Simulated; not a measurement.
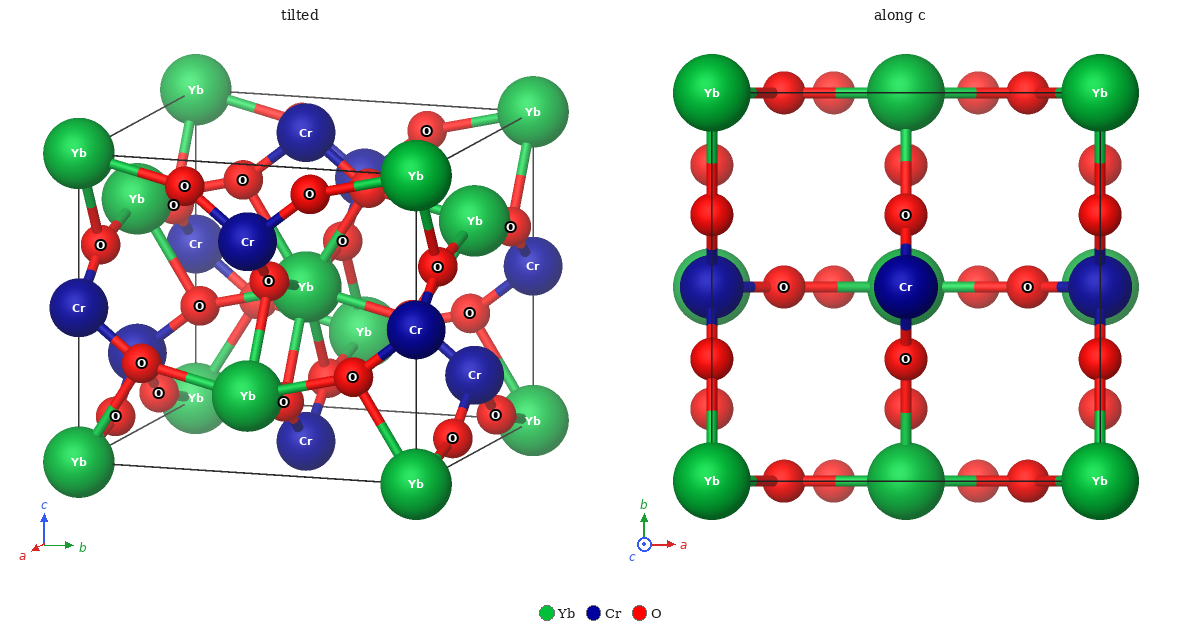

Structure drawing (ball-and-stick), viewed slightly off an axis and along the c axis. One conventional unit cell is outlined, and atoms on its boundary appear in each equivalent place.

Lattice: a = 7.058 Å, b = 7.058 Å, c = 6.216 Å, α = 90.00°, β = 90.00°, γ = 90.00°.

Contacts drawn as bonds: Cr–O up to 2.11 Å, O–Yb up to 2.87 Å (cut-off distances).

Question: What ratio of elements does the structure have?

Answer: YbCrO4. The cell holds 4 Yb, 4 Cr, 16 O, counting shared atoms by their share.

Question: Identify the Bravais lattice.

Answer: Body-centred tetragonal.

Question: What does the coordination shell of Yb look like?

Answer: Each Yb has eight O at about 2.3 to 2.5 Å.

Question: How far does the bonding extend?

Answer: The bonds build a three-dimensional framework.

Origin of the cell: a structure as deposited in the Crystallography Open Database. The atoms were relaxed in a fixed cell with DFT, PBE, plane-wave PAW, scalar-relativistic.

At this level of theory the cell isn't at rest (compressed, at 4 GPa), so its distances can differ from those at equilibrium, the more so the softer the solid.

Time and hardware: the run behind this (12 atoms in its input) took 2.2 min on one thread of Arm Neoverse V1. The command was `dft run input.yaml --threads 1 --pin off --max-ram 2560MiB --backend cpu --events-out ev --progress --plain --runs-dir out`. The host was shared, and the program was a development build.
